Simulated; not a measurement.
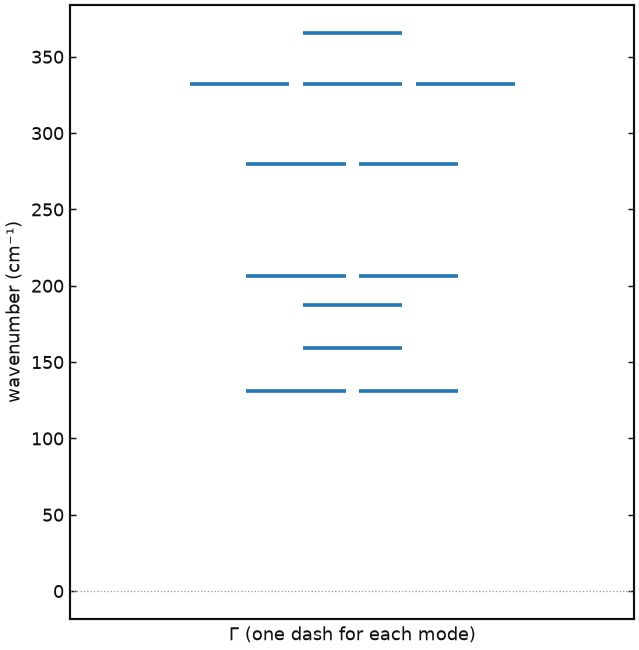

Method: harmonic phonon frequencies at the zone centre with atoms at rest in the given cell, without the long-range term of polar modes, the three translations left out, imaginary frequencies are negative; plane waves with PAW datasets, Γ-centred k mesh. Level: PBEsol, no spin polarisation.

wave cutoff 420 eV; k mesh 12×12×8; occupations Fermi–Dirac; smearing width 0.15 eV; pressure 2 GPa; phonon method linear response.

The given structure:
```
CELL_PARAMETERS angstrom
4.07742 0.00000 0.00000
-2.03871 3.53115 0.00000
0.00000 0.00000 4.95770
ATOMIC_POSITIONS crystal
Al 0.00000 0.00000 0.00000
Al 0.33333 0.66667 0.35197
Al 0.66667 0.33333 0.64803
Cu 0.33333 0.66667 0.84304
Cu 0.66667 0.33333 0.15696
```

Caption: Zone-centre optical phonon frequencies (the three acoustic modes are left out) for Al₃Cu₂, space group P-3m1 (No. 164).

No frequency is imaginary, so the structure is stable to these displacements (zone-boundary modes weren't tested here). The highest mode lies at 365.8 cm⁻¹. The optical modes lie at 131.3 (×2), 159.4, 187.7, 206.2 (×2), 279.8 (×2), 332.4 (×2), 332.8, 365.8 cm⁻¹.

Limits of the calculation: metal sensitive to the k mesh.

The PBEsol phonon run behind this needed 3 min of wall time on 2 threads of Intel Xeon Platinum 8488C (Sapphire Rapids), with a peak memory of 2.3 GiB. The command was `dft run input.yaml --threads 2 --pin off --max-ram 6144MiB --backend cpu --events-out ev --progress --plain --runs-dir out`. The host was shared, so the time is rough. The program was a development build.
